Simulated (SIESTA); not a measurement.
**Energy of Na$_{2}$S along an even scaling of the cell**

System: Na$_{2}$S (Fm-3m, 3 atoms in the cell).
Method: Kohn-Sham DFT of a periodic cell, PBE, PseudoDojo 0.4 standard, converted to PSML, no spin polarisation (SIESTA 5.4.2).

The 7 runs differ only in the geometry, by an even scaling of the cell at fixed fractional positions. The structure derives from an entry of the Crystallography Open Database.

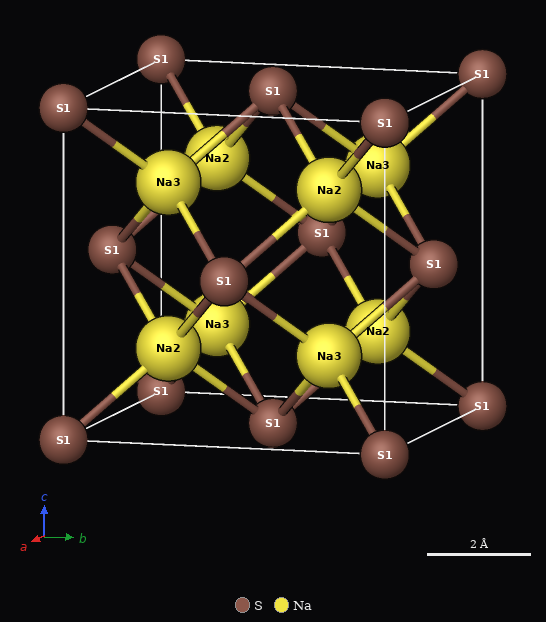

Figure 1. The structure of run 4 (ball-and-stick view of the cell 4 times as large as that of the calculation, set on its symmetry axes, seen slightly off an axis; atoms are numbered from 1 in the order of the input). An atom can appear more than once, as a periodic image.

**Input of run 4**
```
SystemName                      Na2S
SystemLabel                     Na2S
NumberOfSpecies                 2
NumberOfAtoms                   3
%block ChemicalSpeciesLabel
  1  16 S
  2  11 Na
%endblock ChemicalSpeciesLabel

LatticeConstant                 1.0 Ang
%block LatticeVectors
     0.0000000000     3.2735000000     3.2735000000
     3.2735000000     0.0000000000     3.2735000000
     3.2735000000     3.2735000000     0.0000000000
%endblock LatticeVectors
AtomicCoordinatesFormat         Fractional
%block AtomicCoordinatesAndAtomicSpecies
     0.0000000000     0.0000000000     0.0000000000  1  S
     0.7500000000     0.7500000000     0.7500000000  2  Na
     0.2500000000     0.2500000000     0.2500000000  2  Na
%endblock AtomicCoordinatesAndAtomicSpecies

%block kgrid.MonkhorstPack
    7   0   0  0.0
    0   7   0  0.0
    0   0   7  0.0
%endblock kgrid.MonkhorstPack
XC.Functional                   GGA
XC.Authors                      PBE
PAO.BasisSize                   DZP
PAO.EnergyShift                 0.003 Ry
Mesh.Cutoff                     800 Ry
OccupationFunction              FD
ElectronicTemperature           0.05 eV
MaxSCFIterations                120
SCF.MustConverge                false
SCF.Mixer.Method                Pulay
SCF.Mixer.Weight                0.25
SCF.Mixer.History               8
SCF.DM.Tolerance                5.0e-05
SCF.H.Tolerance                 1.0e-03 eV
WriteForces                     true
Charge.Mulliken                 end
Charge.Hirshfeld                end
Charge.Voronoi                  end
SaveRho                         true
SaveElectrostaticPotential      true
%block PAO.Basis
  Na 4
  n=2 0 2
    2.919 0.000
  n=3 0 2
    9.500 0.000
  n=2 1 2
    3.442 0.000
  n=3 1 1
    9.500
%endblock PAO.Basis
```

Command:
```bash
siesta < Na2S.fdf > Na2S.out 2>&1
```

Run 5 has the same physical settings and fractional positions; its lattice vectors (Å) are:
```
   0.000000    3.295179    3.295179
   3.295179    0.000000    3.295179
   3.295179    3.295179    0.000000
```

**Results, with one run withheld**

| run | volume per atom (Å³) | free energy per atom, from the lowest run given (meV) | pressure (GPa) | gap on the mesh (eV) |
| --- | --- | --- | --- | --- |
| 1 | 21.982 | 16.43 | 2.97 | 2.70 |
| 2 | 22.450 | 8.97 | 2.16 | 2.63 |
| 3 | 22.918 | 3.74 | 1.44 | 2.56 |
| 4 | 23.385 | 0.89 | 0.76 | 2.49 |
| 5 | 23.853 | ? | ? | ? |
| 6 | 24.321 | 0.00 | −0.41 | 2.36 |
| 7 | 24.789 | 1.89 | −0.88 | 2.30 |

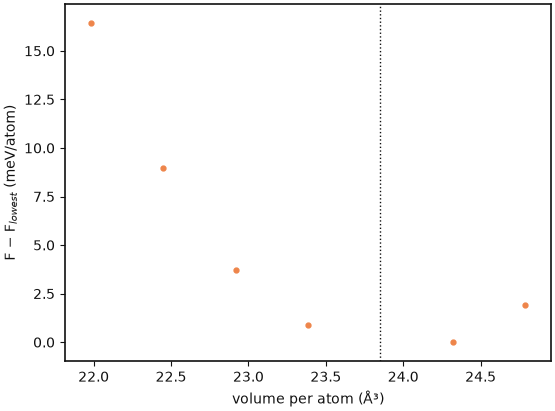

Figure 2. Free energy per atom of the runs given; the dotted line marks run 5.

What should run 5 give?

A cubic polynomial in V^(−2/3) (the Birch–Murnaghan form), fitted to the 6 runs given, misses them by at most 0.09 meV per atom. With x = V^(−2/3) − 0.12268 Å⁻², it reads F = 1.3606 + 1529.7 x + 3.341e+05 x² + 2.2792e+06 x³ (meV per atom). At run 5 it gives −0.38 meV per atom, and the run itself gives −0.42. The slope of the fit gives a pressure −dF/dV of 0.12 GPa there, and the run prints 0.14 GPa. The fit has its minimum at 23.956 Å³ per atom, where V d²F/dV² gives 27.4 GPa: the bulk modulus at this level, since symmetry fixes the shape and the positions. The gap on the mesh goes, without turning, from 2.70 eV in run 1 to 2.30 eV in run 7; run 5 has 2.43 eV. These are gaps of this functional on this mesh, which can miss the band edges; they aren't the measured gap.

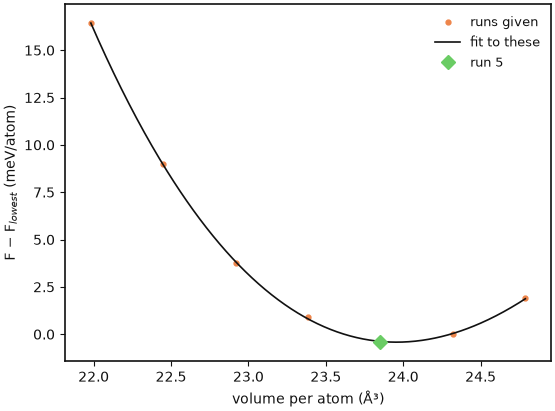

Figure 3. The fit and the withheld run.

**Some lines of the output (run 5)**
```
[...]
outcell: Cell volume (Ang**3)        :     71.5595
stepf: Fermi-Dirac step function
siesta: Etot    =     -2789.984817
siesta: FreeEng =     -2789.984817
        iscf     Eharris(eV)        E_KS(eV)     FreeEng(eV)     dDmax    Ef(eV) dHmax(eV)
siesta: E_KS(eV) =            -2790.9232
siesta: E_KS - E_eggbox =     -2790.9232
siesta: Etot    =     -2790.923157
siesta: FreeEng =     -2790.923157
siesta:         Fermi =      -5.260287
siesta: Cell volume =         71.559484 Ang**3
    Orbital volume contribution        =           3.888311 eV
```

Notes: Points of doubt noted for this run: mulliken charges of long orbitals. With a small basis of atomic orbitals these values can differ much from converged plane-wave results.

Timing: 7 timed runs behind this (PBE single point; inputs of 3 atoms) took 39 to 55 s of wall time each (median 47 s), on one thread of Arm Neoverse V1. The hosts were shared with other jobs, which can slow a run.
